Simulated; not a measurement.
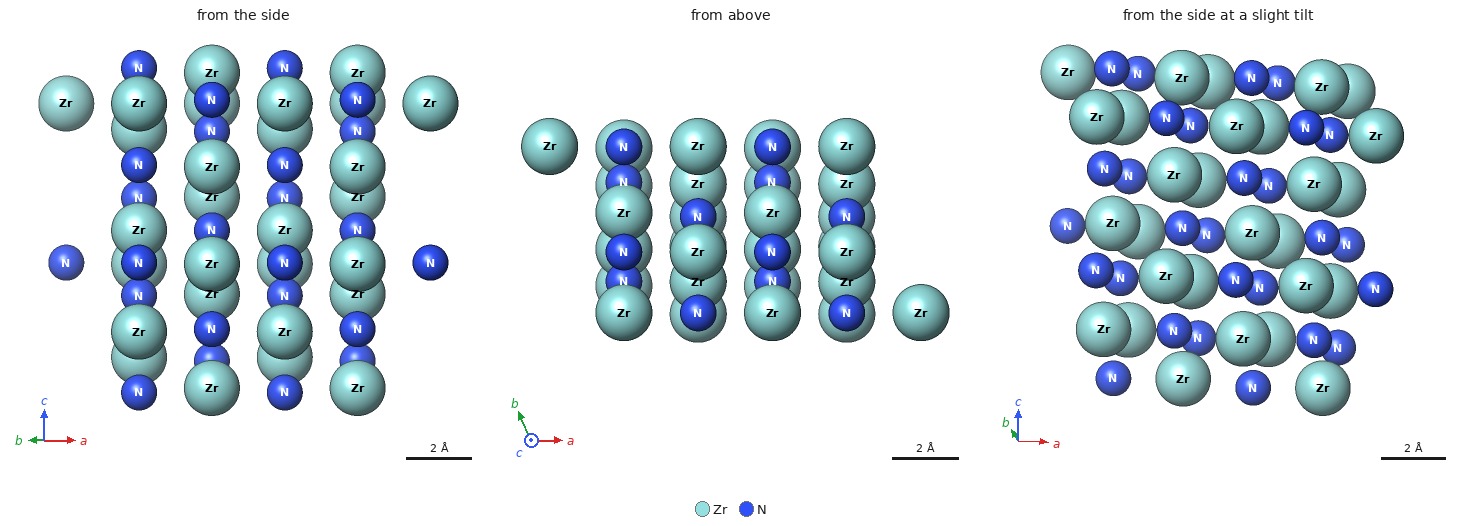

A spheres-only picture of a periodic slab, seen from the side, from above and from the side at a slight tilt. The surface normal points up in side views; the vacuum is left out. 2×1 cells are drawn in the plane, with atoms at the edges repeated.

The cell holds 11 Zr, 11 N. The slab was cut from bulk ZrN (Fm-3m).

With which atoms do the two faces end?

Answer. The top face ends in N and Zr, the bottom face in N and Zr. The two faces are alike.

Estimate the thickness.

Answer. About 10 Å from the lowest to the highest atom.

How are the atomic planes stacked?

Answer. Eleven planes: ZrN / ZrN / ZrN / ZrN / ZrN / ZrN / ZrN / ZrN / ZrN / ZrN / ZrN.

Which crystal face is exposed?

Answer. (2 1 0).

Calculation details: unnamed code, DFT PBEsol, scalar-relativistic, plane waves, PAW; wavefunction cutoff 420 eV, k-points on an 8×7×1 grid, Gaussian smearing of 0.1 eV, no spin polarisation.

Predict the work functions of both surfaces.

Answer. 2.49 eV on both faces.

Origin of the cell: a structure based on an entry of the Crystallography Open Database, from which, or from its relaxed cell, a slab was cut. The atoms were relaxed in a fixed cell with DFT PBEsol, scalar-relativistic, plane waves, PAW.

Cost: the PBEsol relaxation behind this (22 atoms in its input) took 10 min of wall time on 2 threads of Intel Xeon Platinum 8488C (Sapphire Rapids), with a peak memory of 2.1 GiB. The command was `dft run input.yaml --threads 2 --pin off --max-ram 5120MiB --backend cpu --events-out ev --progress --plain --runs-dir out`. The host was shared with other jobs. The program was a development build.
